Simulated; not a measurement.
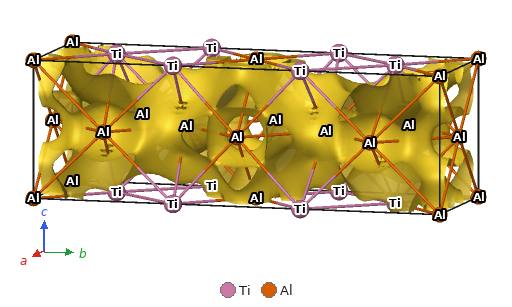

TiAl$_{2}$. Isosurface of the ELF at 0.55 (yellow), seen slightly off an axis. Core shells and regions of very low density are left out. Sticks mark near contacts.

Space group Cmmm; changed on purpose from its base cell (volume × 0.91, shape and atoms relaxed); computed pressure about 12 GPa in this cell; computed without spin polarisation.

The calculation used DFT PBE, scalar-relativistic, plane waves, PAW.

```cif
data_structure
_symmetry_space_group_name_H-M 'P 1'
_symmetry_Int_Tables_number 1
_cell_length_a 3.8124
_cell_length_b 11.7825
_cell_length_c 3.8799
_cell_angle_alpha 90.000
_cell_angle_beta 90.000
_cell_angle_gamma 90.000
_cell_volume 174.28
loop_
_atom_site_label
_atom_site_type_symbol
_atom_site_fract_x
_atom_site_fract_y
_atom_site_fract_z
_atom_site_occupancy
Ti1 Ti 0.00000 0.34331 0.00000 1
Ti2 Ti 0.50000 0.84331 0.00000 1
Ti3 Ti 0.00000 0.65669 0.00000 1
Ti4 Ti 0.50000 0.15669 0.00000 1
Al1 Al 0.00000 0.00000 0.00000 1
Al2 Al 0.50000 0.50000 0.00000 1
Al3 Al 0.00000 0.17183 0.50000 1
Al4 Al 0.50000 0.67183 0.50000 1
Al5 Al 0.00000 0.82817 0.50000 1
Al6 Al 0.50000 0.32817 0.50000 1
Al7 Al 0.00000 0.50000 0.50000 1
Al8 Al 0.50000 0.00000 0.50000 1
```

What do the ELF domains correspond to?

Answer. At this value the surface marks out one network that runs through the whole crystal, counted in one cell of 12 atoms. Regions shared between cells count once. Profiles from the grid: Al–Al (2.65 Å): the ELF peaks at about 0.70 between the atoms. Ti–Al (2.65 Å): the ELF is about 0.35 at the midpoint.

Does the calculation make it a metal, or give it a gap?

Answer. It has no gap at the Fermi level at this level of theory.

Cost: the PBE fixed-volume relaxation behind this (6 atoms in its input) took 1.7 min of wall time on one thread of Intel Xeon Platinum 8259CL (Skylake/Cascade Lake), with a peak memory of 0.65 GiB. The command was `dft run input.yaml --threads 1 --pin off --max-ram 2560MiB --backend cpu --events-out ev --progress --plain --runs-dir out`. The host was shared, so the time is rough. The program was a development build.
